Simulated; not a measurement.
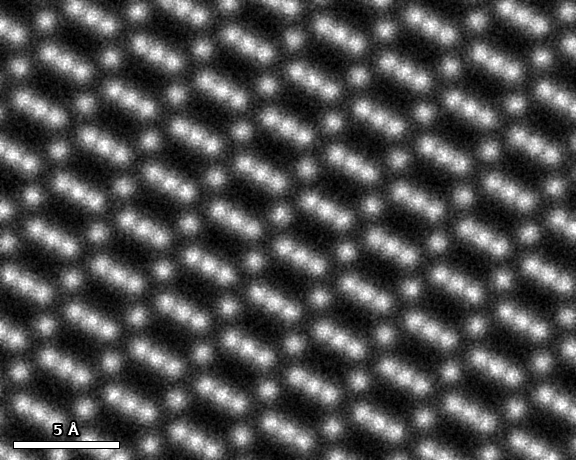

An image along [110] of one of the structures below (computed or model cells, partly hypothetical, each in its standard cell). Simulated as the projected potential of neutral atoms (B = 0.3 Å²) blurred by a 0.50 Å probe, the thin-sample limit of integrated differential phase contrast. Shot noise was added.

A. Mo
Space group P6_3/mmc (No. 194). a = 2.791 Å, b = 2.791 Å, c = 4.974 Å, α = 90.00°, β = 90.00°, γ = 120.00°
```json
{"atom": "Mo", "site": "2c", "symmetry": "-6m2", "x": "0.3333", "y": "0.6667", "z": "0.2500"}
```

B. Mo
Space group Fm-3m (No. 225). a = 4.003 Å, b = 4.003 Å, c = 4.003 Å, α = 90.00°, β = 90.00°, γ = 90.00°
```csv
atom,site,symmetry,x,y,z
Mo,4a,m-3m,0.0000,0.0000,0.0000
```

C. Mo
Space group Pm-3n (No. 223). a = 5.059 Å, b = 5.059 Å, c = 5.059 Å, α = 90.00°, β = 90.00°, γ = 90.00°
```csv
atom,site,symmetry,x,y,z
Mo,2a,m-3.,0.0000,0.0000,0.0000
Mo,6c,-4m.2,0.2500,0.0000,0.5000
```

D. Mo
Space group Im-3m (No. 229). a = 3.132 Å, b = 3.132 Å, c = 3.132 Å, α = 90.00°, β = 90.00°, γ = 90.00°
| atom | site | symmetry | x | y | z |
| --- | --- | --- | --- | --- | --- |
| Mo | 2a | m-3m | 0.0000 | 0.0000 | 0.0000 |

> Which structure was imaged?

C, Mo. Along [110] the projected cells are A 2.42 × 4.97 Å, 90°; B 2.45 × 2.45 Å, 109°; C 2.53 × 3.58 Å, 90°; D 1.57 × 2.21 Å, 90°. The image repeats as C does.

Structure C: a calculation's starting geometry; the starting structure was generated, so it need not be a known form of this composition.

Run times: 4 timed runs behind this took 0.97 to 12 s of wall time each, on 1 to 4 threads of various Arm Neoverse and Intel Xeon processors (where recorded). Some hosts were shared, and the program was a development build.
